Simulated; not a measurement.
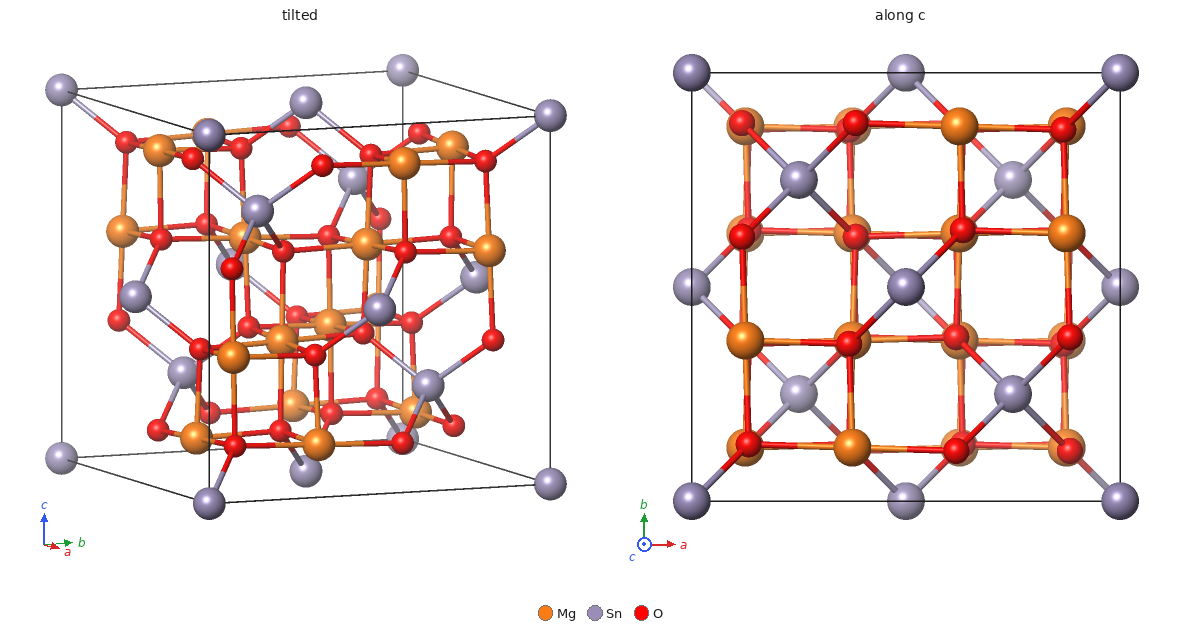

This ball-and-stick model is shown slightly off an axis and along the c axis. Thin lines show the conventional unit cell, with boundary atoms drawn in all their periodic places.

The composition is Mg2SnO4.

Identify the structure type.

Answer. Spinel.

How many neighbours does O have, and of what kind?

Answer. Three Mg and one Sn.

Give the coordination environment of Mg.

Answer. Six O in an octahedral arrangement.

Describe the connectivity.

Answer. The bonds build a three-dimensional framework.

Its origin is a structure listed in the Materials Project. Earlier steps of the study may have refined or changed the cell and positions. An electronic-structure calculation with the program was run on it.

Run time: the run behind this (14 atoms in its input) took 48 s (wall time) on one thread of Intel Xeon 6975P-C (Granite Rapids). The host was shared, and the program was a development build.
